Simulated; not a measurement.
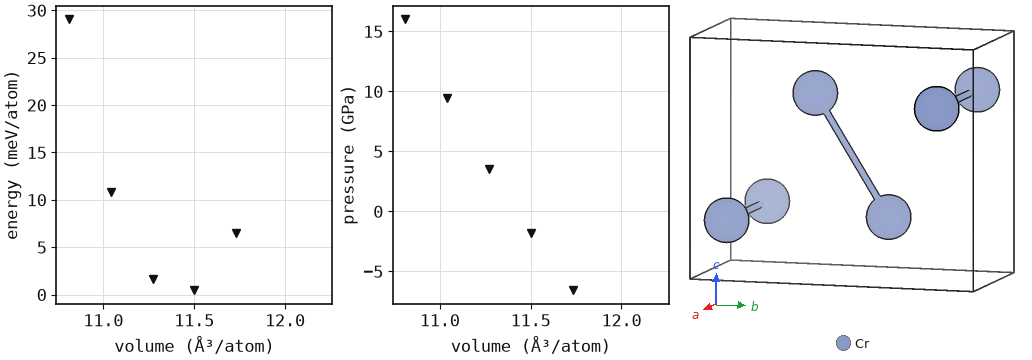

The figure shows the energy and pressure against volume for Cr, space group Cmcm (No. 63). The conventional cell is drawn beside the plot.

Starting cell:
```
Cr
1.0
     1.14705   -2.46703    0.00000
     1.14705    2.46703    0.00000
     0.00000    0.00000    4.06431
Cr
2
Direct
  0.87053 0.12947 0.75000
  0.12947 0.87053 0.25000
```

Method: plane-wave DFT, collinear spins; energies at scaled volumes of the given cell, shape and fractions fixed, counted from the fit's minimum, third-order Birch-Murnaghan fit. Level: PBEsol, collinear spin.

k mesh 13×13×7; occupations Fermi–Dirac; smearing width 0.05 eV; potentials built-in PAW; wave cutoff 420 eV; density cutoff 1680 eV.

The points at volume 11.96 Å³/atom and 12.19 Å³/atom are left out of the plot. What values does the calculation give there?

```json
{"volume (Å³/atom)": "11.96", "energy (meV/atom)": "19.13", "pressure (GPa)": "-10.90"}
{"volume (Å³/atom)": "12.19", "energy (meV/atom)": "37.62", "pressure (GPa)": "-14.79"}
```

Caveats: the atomic fractions, and in a volume scan the shape, are frozen while scaling, which makes layered, chain and framework solids too stiff.

Cost: a run of the PBEsol equation of state behind this (2 atoms in its input) took 2.1 min of wall time on 2 threads of Intel Xeon at 2.5 GHz (Skylake/Cascade Lake). The host was shared, and the program was a development build.
